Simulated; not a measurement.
Start from this file.

```
As Nb
1.0
     3.41051    0.00000    0.00000
    -1.70525    4.71742    0.00000
     0.00000    0.00000   28.31788
As Nb
8 4
Direct
  0.15938 0.31968 0.28179
  0.77743 0.55469 0.35072
  0.04926 0.09927 0.40429
  0.74448 0.48890 0.49250
  0.48373 0.96752 0.50749
  0.17896 0.35717 0.59571
  0.45073 0.90162 0.64927
  0.06878 0.13662 0.71821
  0.49421 0.98889 0.33110
  0.33473 0.66960 0.42650
  0.89349 0.78683 0.57348
  0.73395 0.46742 0.66890
```

Question: Characterise the structure given above.

Answer: Chemical formula NbAs2. There are 12 atoms in the cell: 4 Nb, 8 As.

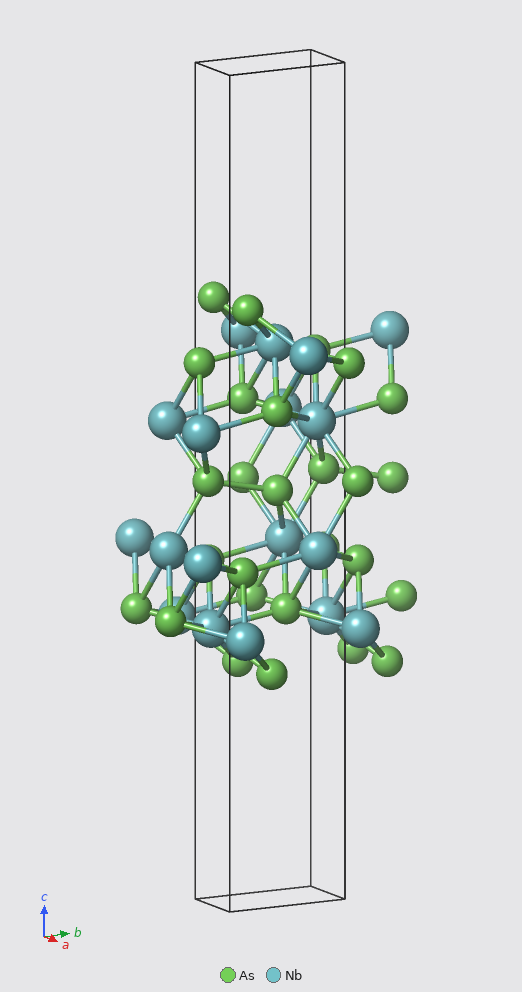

Crystal structure, ball-and-stick style, seen slightly off an axis. The parallelepiped is the simulation cell. Neighbours across the faces are drawn wherever a bond reaches them. Colours: niobium teal, arsenic green.

The structure was taken from a structure based on an entry of the Crystallography Open Database, from which, or from its relaxed cell, a slab was cut. The atoms were relaxed in a fixed cell with DFT PBE, scalar-relativistic, plane waves, PAW.

The PBE relaxation behind this (12 atoms in its input) needed 45 min (wall time) on one thread of Intel Xeon Platinum 8375C (Ice Lake), with a peak memory of 1.7 GiB. Launch command: `dft run input.yaml --threads 1 --pin off --max-ram 2560MiB --backend cpu --events-out ev --progress --plain --runs-dir out`. The host was shared with other jobs. The program was a development build.
